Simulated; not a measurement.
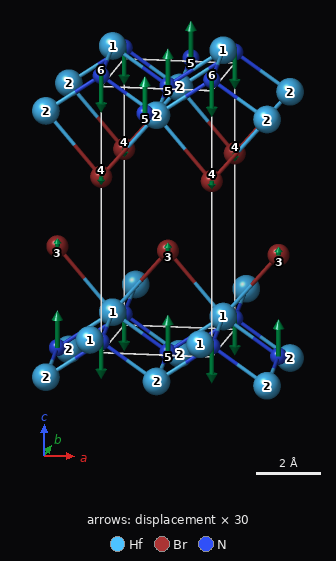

This is a relaxation of a crystal of HfBrN (built on the measured structure type). The starting structure is drawn; green arrows show the displacements, 30 times their true length.

The picture is a ball-and-stick view of the cell of the calculation, seen slightly off an axis.

Method: DFT, PBE-D3(BJ), plane waves, PAW. Settings: plane-wave cutoff 420 eV; k-point mesh 6 × 6 × 4; occupations fermi dirac; smearing width 0.02 eV; no spin polarisation; cell and atoms relaxed; force threshold 0.005 eV/Å.

### What did the optimiser do to the structure, and how much energy did it gain?

The largest moves relative to the cell, 0.041 Å, are those of N5 and N6. N5 goes along +c. Largest moves by element: N 0.041 Å, Br 0.009 Å. Hf stays in place. The drawn cell changes at constant volume: a unchanged at 3.561 Å, b 4.117 → 4.116 Å (0.0 %), c 8.644 → 8.641 Å (0.0 %). Among the contacts that change: Hf1–N5 2.158 → 2.135 Å, Hf1–N6 2.120 → 2.130 Å, Hf1–Br3 2.729 → 2.736 Å. Bond angles that change, for instance: Hf2–N5–Hf2 152.2° → 150.1°, N6–Hf1–N6 152.2° → 150.1°. The space group stays Pmmn (No. 59). Over 4 accepted moves (5 points after the start) the energy falls by 15.9 meV per cell of the calculation. The largest force component goes from 0.38 to 0.0041 eV/Å. Pressure: −0.32 GPa at the start and −0.01 GPa at the end. At 1 point the geometry stayed and the basis and grid were re-selected for the new cell (energy shift of less than 0.05 meV per cell of the calculation at most each time).

Run time: the PBE-D3(BJ) relaxation behind this (6 atoms in its input) took 58 s of wall time on one thread of AMD EPYC 7R13 (Zen 3), with a peak memory of 0.65 GiB. Command: `dft run input.yaml --threads 1 --pin off --max-ram 29491MiB --backend cpu --events-out ev --progress --plain --runs-dir out`. The host was shared, so the time is rough. The program was a development build.
